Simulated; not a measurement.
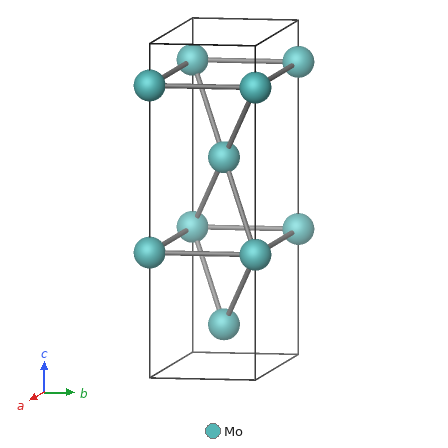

System: Mo, space group Im-3m (No. 229). The picture shows the cell.

Structure:
```xyz
4
Lattice="-1.5647 1.5647 -1.5647 -1.5647 -1.5647 1.5647 0.0000 6.2586 6.2586" Properties=species:S:1:pos:R:3 pbc="T T T"
Mo    0.0000    5.4763    5.4763
Mo   -1.5647    0.7823    0.7823
Mo    0.0000    2.3470    2.3470
Mo   -1.5647    3.9116    3.9116
```

Calculation: rigid opening of a crystal across a plane by lengthening cell vector c along the normal, one cut a cell, unrelaxed, by plane-wave density functional theory with PAW datasets, free energies less that of the undisturbed cell; scalar-relativistic. Level: PBEsol, no spin polarisation.

```
          setting                          value
      wave cutoff                         420 eV
           k mesh                        23×23×7
      occupations                       Gaussian
   smearing width                        0.15 eV
          k shift         (0, 0, 0) (mesh steps)
            start                        relaxed
height of the cut  0 (fraction of cell vector c)
```

Predict the separation energy and traction against opening. The opening takes the values 0.0, 0.5, 1.0, 2.0, 3.0, 6.0 Å.

The energy levels off at about 6410 mJ/m², the work of separating the two rigid halves, or 3200 mJ/m² for each new face on average. The separation energy rises from 0.0 mJ/m² at opening 0.0 Å to 6409.3 mJ/m² at 6.0 Å. The traction goes from 0.07 GPa at opening 0.0 Å to 0.01 GPa at 6.0 Å, not monotonically, with a high of 39.06 GPa at 0.5 Å. The greatest sampled traction is 39.1 GPa.

| opening (Å) | separation energy (mJ/m²) | traction (GPa) |
| --- | --- | --- |
| 0.0 | 0.0 | 0.07 |
| 0.5 | 1296.6 | 39.06 |
| 1.0 | 3216.3 | 34.61 |
| 2.0 | 5502.0 | 12.71 |
| 3.0 | 6214.6 | 3.30 |
| 6.0 | 6409.3 | 0.01 |

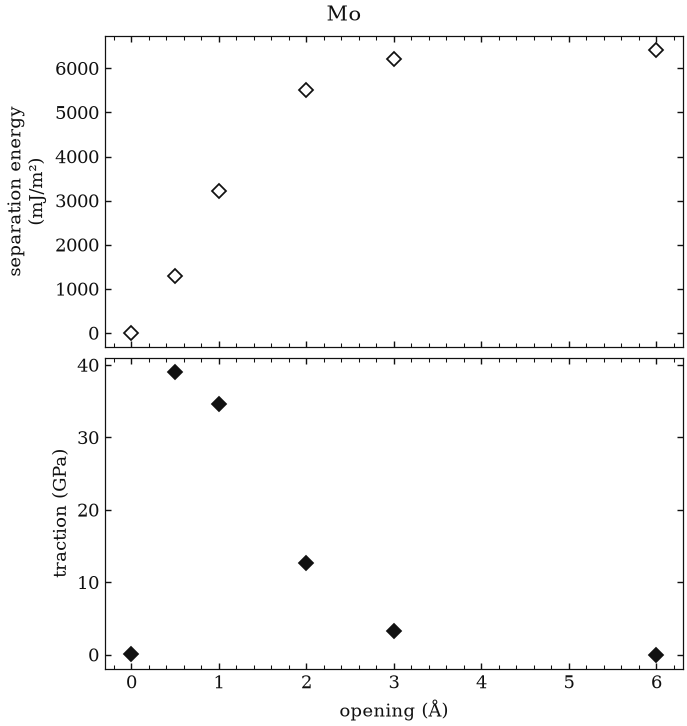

Timing: 6 of the runs behind this (PBEsol single point; inputs of 4 atoms) took 96 s to 3.2 min of wall time each (median 2.3 min), on 2 threads of AMD EPYC (Zen 3). Launch command: `dft run input.yaml --threads 2 --pin off --max-ram 5120MiB --backend cpu --events-out ev --progress --plain --runs-dir out`. The hosts were shared, so the times are rough. The program was a development build.
